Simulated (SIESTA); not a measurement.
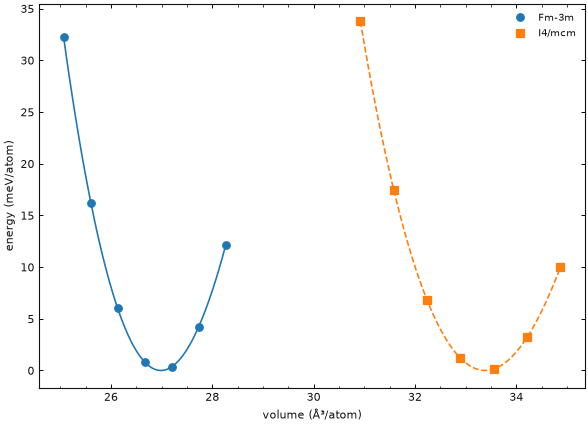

The figure shows the energy against volume, with one curve for each structure, for Sb. Each energy curve has its own zero, so the curves don't rank the structures.

Computed with SIESTA 5.4.2: DFT in numerical atomic orbitals with pseudopotentials, no spin polarisation; energies at scaled volumes of the given cell, shape and fractions fixed, counted from the fit's minimum, third-order Birch-Murnaghan fit. Level: PBEsol.

| setting | value |
| --- | --- |
| occupations | Fermi–Dirac |
| smearing width | 0.05 eV |
| potentials | PseudoDojo 0.4 standard, converted to PSML, two zetas on semicore shells |

Settings that differ: Fm-3m: k mesh 10×10×10; I4/mcm: k mesh 7×7×7.

Q: Order the curves by fitted equilibrium volume, smallest first.

A: Fm-3m 26.985, I4/mcm 33.384 Å³/atom.

Q: Order the curves by fitted bulk modulus, smallest first.

A: I4/mcm 52.2, Fm-3m 68.3 GPa.

Note: mulliken charges mean little with such far-reaching orbitals.

Time and hardware: of two timed runs behind this (PBEsol equation of state), the shorter took 2.7 min of wall time and the longer 8.9 min, on one thread of AMD EPYC 7R43 (Zen 3) or Arm Neoverse V2. The hosts were shared with other jobs.
